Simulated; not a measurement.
System: BN, space group F-43m (No. 216).

Structure:
```
CELL_PARAMETERS angstrom
3.62470 0.00000 0.00000
0.00000 -3.62470 0.00000
0.00000 0.00000 -3.62470
ATOMIC_POSITIONS crystal
B 0.00000 0.00000 0.00000
B 0.50000 0.50000 0.00000
B 0.50000 0.00000 0.50000
B 0.00000 0.50000 0.50000
N 0.75000 0.75000 0.75000
N 0.25000 0.25000 0.75000
N 0.25000 0.75000 0.25000
N 0.75000 0.25000 0.25000
```

Method: one atom of a crystal moved along a line, all else fixed, by plane-wave density functional theory with PAW datasets, free energies less that of the undisturbed cell, pressure positive in compression; scalar-relativistic. Level: PBE, no spin polarisation.

- wave cutoff: 420 eV
- k mesh: 6×6×6
- occupations: Gaussian
- smearing width: 0.05 eV
- k shift: (0, 0, 0) (mesh steps)
- start: relaxed
- moved atom: 5
- direction: (0, 1, 0) (Cartesian unit vector)

The points at displacement −0.075, −0.025, 0.05 and 0.1 follow from computed ones by symmetry.

What does the calculation give for the energy change, force along the direction (sum over moved atoms), pressure and gap on the k mesh against displacement? The displacement takes the values −0.1000, −0.0750, −0.0500, −0.0250, 0.0000, 0.0125, 0.0250, 0.0375, 0.0500, 0.0625, 0.0750, 0.0875, 0.1000 Å.

The energy rises on both sides of the starting structure, which is therefore the lowest of these points. The energy change is 0.1740 eV/cell at displacement −0.1000 Å and 0.1740 eV/cell at 0.1000 Å; the lowest computed point is at displacement 0.0000 Å (0.0000 eV/cell), in a single well. The force along the direction (sum over moved atoms) falls from 3.47 eV/Å at displacement −0.1000 Å to −3.47 eV/Å at 0.1000 Å, and changes sign near 0.000 Å. The pressure goes from 0.890 GPa at displacement −0.1000 Å to 0.890 GPa at 0.1000 Å, not monotonically, with a low of −0.007 GPa at 0.0000 Å. The gap on the k mesh stays open and runs from 4.206 eV at displacement −0.1000 Å to 4.206 eV at 0.1000 Å, with its largest value, 4.463 eV, at 0.0000 Å.

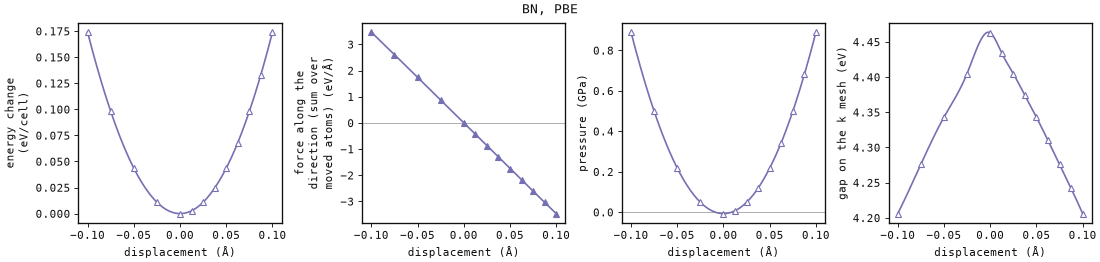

Time and hardware: 9 of the runs behind this (PBE single point; inputs of 8 atoms) took 3.4 to 5.7 s of wall time each (median 5.4 s), on one thread of Arm Neoverse V2. Launch command: `dft run input.yaml --threads 1 --pin off --max-ram 2560MiB --backend cpu --events-out ev --progress --plain --runs-dir out`. The hosts were shared, so the times are rough. The program was a development build.
